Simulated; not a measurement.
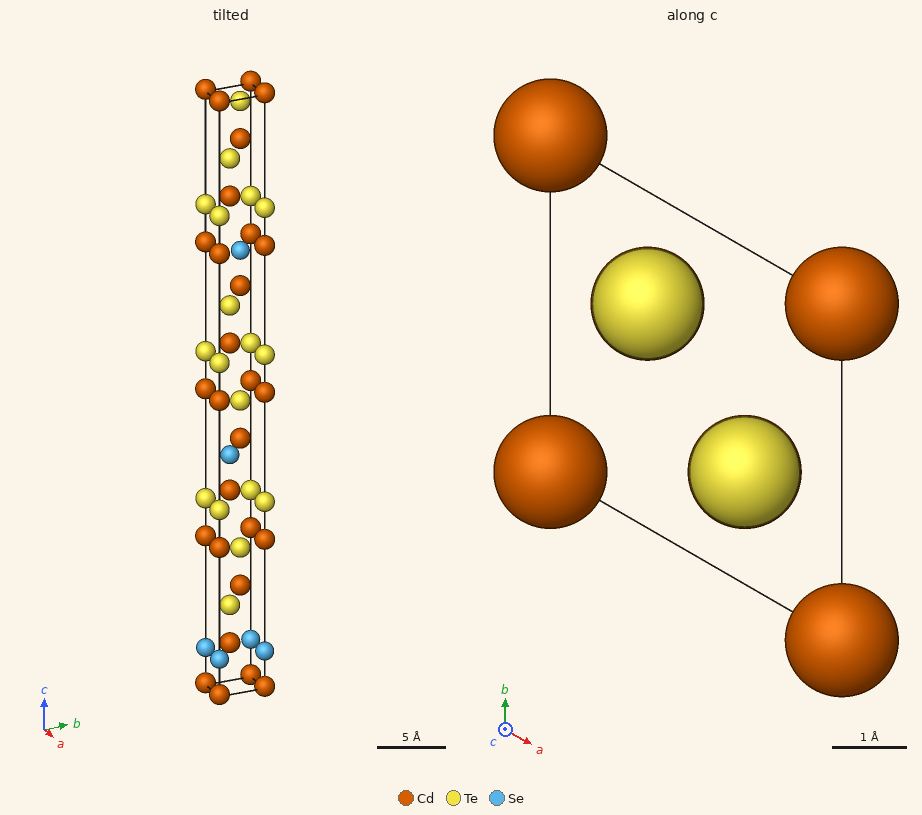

View slightly off an axis and along the c axis, drawn as a spheres-only model. Atoms at the boundary of the conventional unit cell (the box) are drawn once for each face, edge or corner they touch.

Its composition is Cd$_{4}$Te$_{3}$Se. The space group is R3m (No. 160); the lattice is rhombohedral (trigonal R). One cell contains 12 Cd, 9 Te, 3 Se, 24 atoms in all. Te is linked to four Cd in a tetrahedral arrangement at about 2.8 Å. Each Se atom is coordinated by four Cd in a tetrahedral arrangement at about 2.7 to 2.8 Å.

The model was built from a structure listed in the Materials Project. The picture shows the end point of a geometry optimisation with DFT PBE, scalar-relativistic, plane waves, PAW.

Time and hardware: the PBE cell relaxation behind this (8 atoms in its input) took 12 min of wall time on 4 threads of Arm Neoverse V1, with a peak memory of 3 GiB. The host was shared with other jobs. The program was a development build.
